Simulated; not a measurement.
Run report: Ta12O, single-point calculation (part 2 of 2)

Continued. System: Ta12O (slab, 13 atoms in the cell). Method: DFT, PBE, plane waves, PAW, PAW set soft_1, no spin polarisation; cutoff 420 eV, 5×5×1 k-mesh, Gaussian smearing of 0.1 eV. The structure derives from an entry of the Crystallography Open Database.

```
SCF converged after 34 iterations
Stability not checked: this state was not tested for a lower state beside it, because the mixer in use, unlike msr1, does not test its closes by its own steps (another_mixer; see scf.mixing.algorithm and scf.lower_state_search)
Free energy (F): -119753.607230 eV
Harris-Foulkes:  -119753.607230 eV  (|F-HF|=3.22e-8)
Internal energy: -119753.536563 eV  (E = F + TS)
E sigma→0 (E₀):  -119753.571897 eV
Entropy (-TS):   -0.070668 eV (-5.436 meV/atom)
Fermi energy:    2.987180 eV
Dipole field:    D = -0.014569 V/Å  (p = -0.056506 e·Å, saw-weighted, corrected)
Work function:   Φ+ = 4.8331 eV   Φ− = 4.5464 eV
Levels:          The Fermi level and band energies are counted from a zero that moves with the ramp; work functions are not
--- Per-component energies (eV) ---
  E_band       = -3823.573100
  E_kinetic    = 4842.952680
  E_local      = -107008.861816  (includes V_loc(G=0)·N_el)
  E_nonlocal   = -80.566501
  E_hartree    = 51280.746121
  E_xc         = -3901.546330
  E_vxc        = -2861.357765  (∫ρ·V_xc dr)
  E_paw        = -99814.872589  (= ΣΔE_a)
  E_vpaw       = -1275.849161  (= ΣTr[D̂ρ^β])
  E_aug_tail   = 0.001833  (compensation charges beyond the density's cutoff)
  E_efield     = 0.000412  (sawtooth field / dipole correction)
  E_vefield    = -1.395886  (∫n·V_field dr)
  E_ewald      = 34928.609627
  E_smearing   = -0.070668  (= −TS)
  E_closure    = -0.000000  (closes the sum)
  Σ components = -119753.607230   (vs F -119753.607230, Δ=0.00e0)
--- Forces (eV/Å), atoms counted from 1 ---
  atom   1  Ta     0.01294673    -0.00524826     0.29364077
  atom   2  Ta     0.00118610     0.01111837     0.00416684
  atom   3  Ta     0.04165849     0.01752019    -0.00569139
  atom   4  Ta     0.05253003     0.01341888    -0.08271603
  atom   5  Ta    -0.07633489    -0.14705875    -0.04508604
  atom   6  Ta    -0.24286085     0.10605223     0.08160596
  atom   7  Ta     0.17232269    -0.24553464    -0.04849896
  atom   8  Ta     0.18862792     0.15132554    -0.29265764
  atom   9  Ta    -0.48711688    -0.21207036     0.39869547
  atom  10  Ta     0.21289119    -0.92600545     0.43363630
  atom  11  Ta    -0.06615835     0.19844403    -0.38733728
  atom  12  Ta     0.08594550     0.06655925    -0.36301357
  atom  13  O      0.10436311     0.97147172     0.01333245
  max |Σ_I F_I| component: 7.69e-5 eV/Å
--- Band table (eV; the first three rows and the last of 13) ---
  k-point 0: bands = ["-65.2092", "-65.1313", "-65.1261", "-65.0887", "-65.0860", "-65.0448", "-65.0413", "-64.9654", "-64.8373", "-64.8194", "-64.8086", "-64.7840", "-32.0050", "-31.9480", "-31.9420", "-31.9262", "-31.9034", "-31.8881", "-31.8817", "-31.8194", "-31.8092", "-31.7517", "-31.7452", "-31.7071", "-31.6562", "-31.6350", "-31.5965", "-31.5463", "-31.4238", "-31.4204", "-31.3585", "-31.3421", "-31.3320", "-31.3219", "-31.2795", "-31.2785", "-31.2413", "-31.2258", "-31.2236", "-31.2185", "-31.1947", "-31.1231", "-31.1135", "-31.0950", "-31.0449", "-31.0349", "-31.0123", "-31.0095", "-15.0250", "-4.4491", "-2.4533", "-1.9351", "-1.7572", "-1.6078", "-1.3597", "-1.3239", "-1.1930", "-1.0379", "-0.8321", "-0.7528", "-0.4306", "-0.2092", "-0.0318", "0.0109", "0.1999", "0.3561", "0.5672", "1.0979", "1.7586", "1.7914", "2.0789", "2.1107", "2.1881", "2.2360", "2.3494", "2.4000", "2.5468", "2.6170", "2.7489", "2.7638", "3.1099", "3.1907", "3.3114", "3.4106", "3.4428", "3.5056", "3.5509", "3.6942", "3.7637", "3.8790", "4.2519", "4.5981", "4.7109", "4.7342", "4.9390", "5.1256", "5.1916", "5.2723"]
  k-point 1: bands = ["-65.2088", "-65.1293", "-65.1252", "-65.0908", "-65.0842", "-65.0466", "-65.0422", "-64.9657", "-64.8353", "-64.8198", "-64.8075", "-64.7867", "-31.9736", "-31.9296", "-31.9214", "-31.8993", "-31.8807", "-31.8666", "-31.8594", "-31.8180", "-31.7722", "-31.7624", "-31.7175", "-31.7032", "-31.6626", "-31.6360", "-31.6114", "-31.5576", "-31.4117", "-31.3976", "-31.3789", "-31.3661", "-31.3516", "-31.3343", "-31.3092", "-31.2777", "-31.2755", "-31.2512", "-31.2385", "-31.2319", "-31.1838", "-31.1237", "-31.1031", "-31.0820", "-31.0796", "-31.0589", "-31.0389", "-31.0109", "-15.0213", "-4.2101", "-2.2877", "-1.9880", "-1.7016", "-1.5759", "-1.3779", "-1.1528", "-1.0319", "-0.9509", "-0.7125", "-0.6134", "-0.3536", "-0.0846", "-0.0056", "0.1117", "0.3042", "0.4304", "0.6815", "1.2008", "1.5576", "1.6181", "1.8186", "1.8627", "1.9435", "2.1748", "2.3143", "2.4876", "2.6302", "2.6862", "2.7717", "2.8506", "2.9255", "2.9964", "3.1601", "3.2890", "3.5157", "3.5635", "3.6140", "3.7201", "3.7806", "3.8473", "4.2188", "4.3480", "4.5042", "4.8098", "4.8420", "4.9840", "5.0603", "5.0802"]
  k-point 2: bands = ["-65.2082", "-65.1257", "-65.1233", "-65.0949", "-65.0809", "-65.0501", "-65.0436", "-64.9663", "-64.8302", "-64.8233", "-64.8023", "-64.7935", "-31.9168", "-31.8882", "-31.8753", "-31.8576", "-31.8386", "-31.8284", "-31.8246", "-31.8150", "-31.8024", "-31.7504", "-31.6908", "-31.6464", "-31.6271", "-31.5947", "-31.5813", "-31.5600", "-31.5092", "-31.4905", "-31.4572", "-31.4066", "-31.3333", "-31.3269", "-31.3031", "-31.2888", "-31.2833", "-31.2652", "-31.2532", "-31.2452", "-31.1911", "-31.1691", "-31.1594", "-31.1366", "-31.0852", "-31.0667", "-31.0340", "-31.0115", "-15.0153", "-3.5613", "-2.6986", "-1.9105", "-1.6528", "-1.4076", "-1.2198", "-1.0369", "-0.6143", "-0.5550", "-0.3663", "-0.2729", "-0.2275", "-0.1442", "0.0984", "0.2914", "0.5025", "0.6433", "1.0274", "1.0690", "1.1459", "1.2625", "1.5365", "1.6900", "2.0293", "2.0855", "2.1581", "2.2419", "2.3136", "2.5191", "2.5319", "2.8021", "2.9545", "3.1188", "3.2726", "3.3249", "3.4540", "3.5455", "3.7716", "3.8182", "3.8668", "3.8796", "3.9863", "4.0523", "4.1798", "4.4484", "4.5461", "4.5578", "4.6702", "4.7863"]
  k-point 12: bands = ["-65.2076", "-65.1248", "-65.1229", "-65.0899", "-65.0859", "-65.0516", "-65.0433", "-64.9671", "-64.8291", "-64.8192", "-64.8060", "-64.7949", "-31.9323", "-31.8650", "-31.8312", "-31.8228", "-31.8108", "-31.8005", "-31.7961", "-31.7704", "-31.7544", "-31.7382", "-31.6680", "-31.6508", "-31.6397", "-31.6140", "-31.5986", "-31.5692", "-31.5056", "-31.4989", "-31.4703", "-31.4238", "-31.3763", "-31.3443", "-31.3358", "-31.3236", "-31.2942", "-31.2927", "-31.2752", "-31.2399", "-31.1914", "-31.1656", "-31.1447", "-31.1233", "-31.0821", "-31.0673", "-31.0610", "-31.0572", "-15.0195", "-3.3070", "-2.4546", "-1.9054", "-1.6546", "-1.4609", "-1.0623", "-0.9595", "-0.6607", "-0.5541", "-0.2515", "-0.1815", "0.0585", "0.2125", "0.2402", "0.5312", "0.5828", "0.7748", "1.0295", "1.0902", "1.1919", "1.3053", "1.4710", "1.7296", "1.8523", "1.9517", "2.2397", "2.2930", "2.3134", "2.3417", "2.6418", "2.8045", "2.8702", "3.1087", "3.1485", "3.2620", "3.3161", "3.3648", "3.5088", "3.6040", "3.6524", "3.7239", "3.8889", "4.0991", "4.2120", "4.3495", "4.4486", "4.5359", "4.6105", "4.7564"]
```

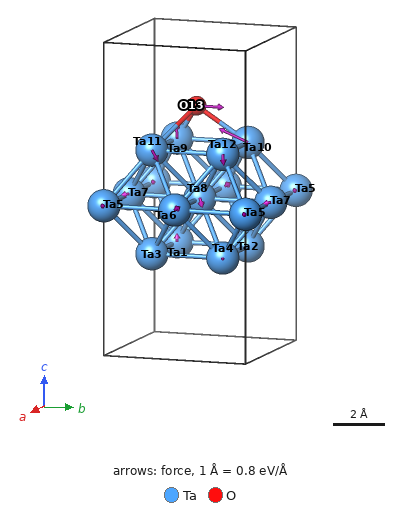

*Forces on the atoms as pink arrows (ball-and-stick view of the cell of the calculation, with the vacuum cut short, seen slightly off an axis; atoms are numbered from 1 in the order of the input); the smallest are left out.*

The largest act on Ta10 (1.04 eV/Å); O13 (0.98 eV/Å); Ta9 (0.66 eV/Å); Ta11 (0.44 eV/Å), among others. The geometry is not a stationary point of this energy.

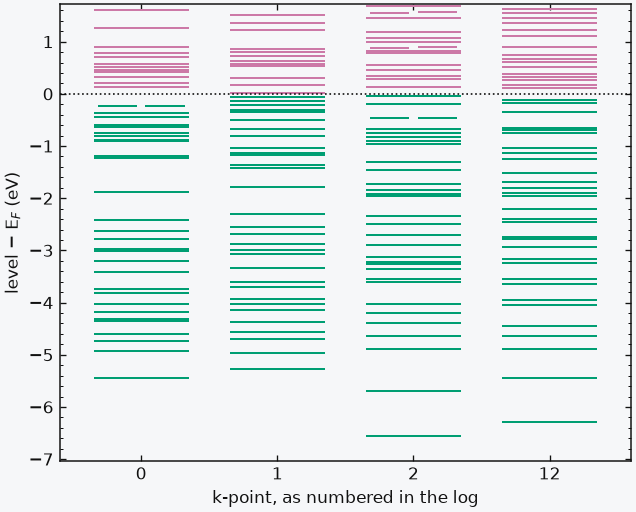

*Kohn–Sham levels near the Fermi level (dotted) at the few k-points that the log prints; levels within 0.02 eV of each other stand side by side.*

The system is metallic on the full mesh.

This output came from the following input.

### The input
```yaml
crystal:
  lattice:
    - [5.9723607034, 0.0, 0.0]
    - [0.0, 5.9723607034, 0.0]
    - [0.0, 0.0, 19.6753827761]
  atoms:
    - { symbol: Ta, position: [0.25, 0.25, 0.2032997297] }
    - { symbol: Ta, position: [0.25, 0.75, 0.2032997297] }
    - { symbol: Ta, position: [0.75, 0.25, 0.2032997297] }
    - { symbol: Ta, position: [0.75, 0.75, 0.2032997297] }
    - { symbol: Ta, position: [0.0, 0.0, 0.3094166867] }
    - { symbol: Ta, position: [0.0, 0.5, 0.3094166867] }
    - { symbol: Ta, position: [0.5, 0.0, 0.3094166867] }
    - { symbol: Ta, position: [0.5, 0.5, 0.3094166867] }
    - { symbol: Ta, position: [0.25, 0.25, 0.4155132771] }
    - { symbol: Ta, position: [0.25, 0.75, 0.4155132771] }
    - { symbol: Ta, position: [0.75, 0.25, 0.4155132771] }
    - { symbol: Ta, position: [0.75, 0.75, 0.4155132771] }
    - { symbol: O, position: [0.3333333333, 0.4166666667, 0.4889746013] }
basis:
  xc_grid: 2
kpoints:
  mp_grid: { grid: [5, 5, 1] }
hamiltonian:
  xc: pbe
  pseudopotentials: { kind: paw, paw: { folder: soft_1 } }
scf:
  occupations: { method: gaussian, width: 0.1 }
  mixing: { preconditioner: resta }
output:
  forces: true
  eigenvalues: true
efield:
  axis: 3
  dipole_correction: true
  ramp_width: 0.04
```

Run as:
```bash
dft run input.yaml --threads 4 --pin off --max-ram 12288MiB --backend cpu --events-out ev --progress --plain --runs-dir out
```

### Key numbers

- outcome: converged
- electrons treated: 162
- free energy: −119753.6072 eV
- Fermi energy: 2.987 eV
- gap on the k-point mesh: none (metallic)
- largest force (length of the vector): 1.044 eV/Å
- hardware: 4 threads of Arm Neoverse V2, 24 GiB of memory available, shared host
- wall time: 81 s (CPU time 5.3 min)
- peak memory: 1.7 GiB

### Remarks

Settings noted for this run: scf.mixing.preconditioner set to resta; basis.xc_grid set to 2; basis.ecutwfc removed. Spin–orbit coupling is left out, which matters for Ta.
